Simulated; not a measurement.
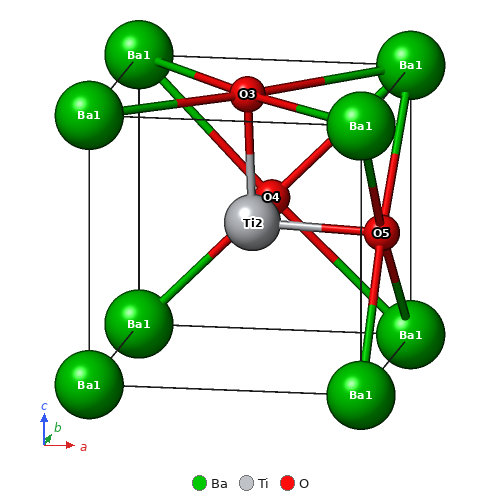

The system is BaTiO3 (R3m, No. 160; 5 atoms in the cell); the picture shows the reference structure. The cell is strained homogeneously, by one strain along x and y and another along z, with fractional coordinates fixed (x along [1 0 0], z along [0 0 1] of the conventional cell). Coordinates scanned: (1) strain along x and y; (2) strain along z. Grid: 5 × 5 points. Points are written as (first, second). Energies: meV/atom, counted from the lowest grid point. Computed with DFT r2SCAN+U, scalar-relativistic, plane waves, PAW. Settings: cutoff 500 eV, k-mesh 6×6×6, gaussian smearing 0.05 eV, U_eff Ti 4 eV, no spin polarisation.

Its coordinates:

```xyz
5
Lattice="2.8369 1.6379 2.3210 -2.8369 1.6379 2.3210 0.0000 -3.2758 2.3210" Properties=species:S:1:pos:R:3 pbc="T T T"
Ba    0.0000    0.0000    6.9627
Ti    0.0000    0.0000    3.5351
O     0.0000   -1.6191    4.5747
O    -1.4022    0.8096    4.5747
O     1.4022    0.8096    4.5747
```

Range: strain along x and y from −5.0 to 5.0 %; strain along z from −5.0 to 5.0 %.

**What landscape does the calculation give?**

The lowest grid point is at (0.0 %, 0.0 %). No other kind of well shows on this grid. The highest grid point, (−5.0 %, −5.0 %), lies 190 meV/atom above the lowest. Round the minimum the valley is somewhat tilted: raising strain along x and y shifts the best value of strain along z downwards (coupling k₁₂/√(k₁₁k₂₂) about 0.3). The gap on the k-mesh is 2.9 eV at the lowest point and runs from 2.4 to 3.4 eV over the map.

```tsv
strain along z ↓, strain along x and y →	−5.0	−2.5	0.0	2.5	5.0
5.0	94	37	31	67	136
2.5	89	23	8	37	101
0.0	102	24	0	21	79
−2.5	135	44	9	21	72
−5.0	190	84	38	40	83
```

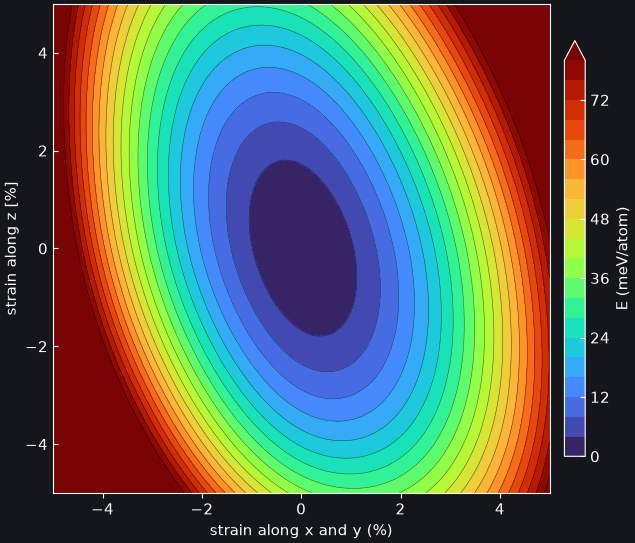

Drawn: filled contours, one colour for all values above the top of the scale. Between grid points the surface is interpolated.
